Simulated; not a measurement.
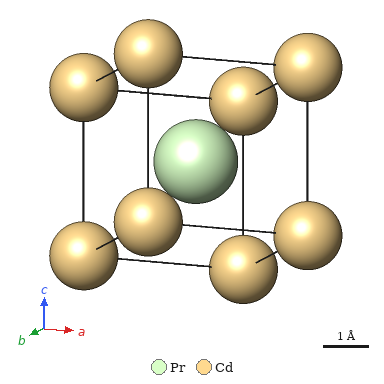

Shown here is a spheres-only view of the crystal, taken from a general direction. The outline marks the conventional unit cell. Cell: a = 3.895 Å, b = 3.895 Å, c = 3.895 Å, α = 90.00°, β = 90.00°, γ = 90.00°.

What structure is drawn here?

- It has the composition PrCd.
- The structure has Pm-3m (No. 221) symmetry and a primitive cubic lattice.
- In terms of structure types, this is caesium chloride (CsCl, B2) type.
- Cell content 1 Pr, 1 Cd; Z = 1.
- Each Pr is bonded to eight Cd in a cubic arrangement at about 3.4 Å. The Cd atoms are each bonded to eight Pr in a cubic arrangement at about 3.4 Å.

Provenance: a structure as deposited in the Crystallography Open Database. The cell was then strained or its atoms displaced on purpose. It was run through an electronic-structure code as a DFT input.

Time and hardware: the run behind this (2 atoms in its input) took 99 s of wall time on one thread (processor not recorded). The program was a development build.
